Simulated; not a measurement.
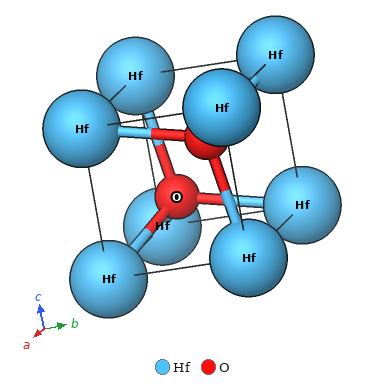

System: HfO₂, space group Fm-3m (No. 225). The picture shows the cell.

The given structure:
```yaml
crystal:
  lattice:
    - [0.00000, 2.55750, 2.55750]
    - [2.55750, 0.00000, 2.55750]
    - [2.55750, 2.55750, 0.00000]
  atoms:
    - { symbol: Hf, position: [0.00000, 0.00000, 0.00000] }
    - { symbol: O, position: [0.25000, 0.25000, 0.25000] }
    - { symbol: O, position: [0.75000, 0.75000, 0.75000] }
```

How it was computed, with an electronic-structure code: all atoms of one element of a crystal moved along a line, all else fixed, by plane-wave density functional theory with PAW datasets, free energies less that of the undisturbed cell; scalar-relativistic. Level: PBE, no spin polarisation.

```tsv
setting	value
wave cutoff	420 eV
k mesh	8×8×8
occupations	Gaussian
smearing width	0.05 eV
k shift	(0, 0, 0) (mesh steps)
start	as given
moved element	Hf
direction	(1, 0, 0) (Cartesian unit vector)
```

The points at displacement −0.15, −0.05, 0.1 and 0.2 follow from computed ones by symmetry.

Describe the result: the energy change and force along the direction (sum over moved atoms) against displacement. The displacement takes the values −0.200, −0.150, −0.100, −0.050, 0.000, 0.025, 0.050, 0.075, 0.100, 0.125, 0.150, 0.175, 0.200 Å.

The energy rises on both sides of the starting structure, which is therefore the lowest of these points. The energy change is 0.1002 eV/cell at displacement −0.200 Å and 0.1002 eV/cell at 0.200 Å; the lowest computed point is at displacement 0.000 Å (0.0000 eV/cell). The force along the direction (sum over moved atoms) falls from 1.15 eV/Å at displacement −0.200 Å to −1.15 eV/Å at 0.200 Å, and changes sign near 0.000 Å. The harmonic force constant k (E = k x²/2 near the start) is 4.2 eV/Å².

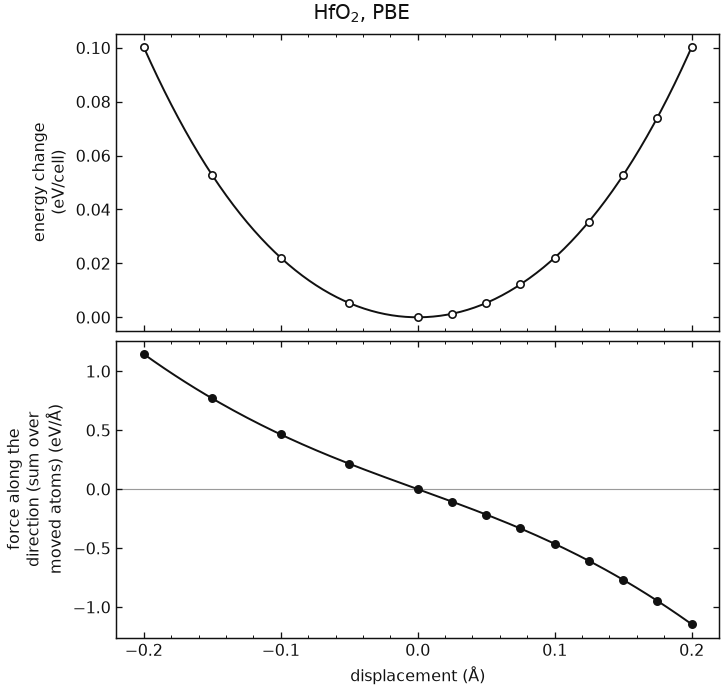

Caveats: reference crystal is not relaxed.

Time and hardware: 9 of the runs behind this (PBE single point; inputs of 3 atoms) took 1.4 to 12 s of wall time each (median 7.5 s), on one thread of Intel Xeon Platinum 8259CL (Skylake/Cascade Lake) or Intel Xeon at 2.5 GHz (Skylake/Cascade Lake). Launch command: `dft run input.yaml --threads 1 --pin off --max-ram 2560MiB --backend cpu --events-out ev --progress --plain --runs-dir out`. The hosts were shared, and the program was a development build.
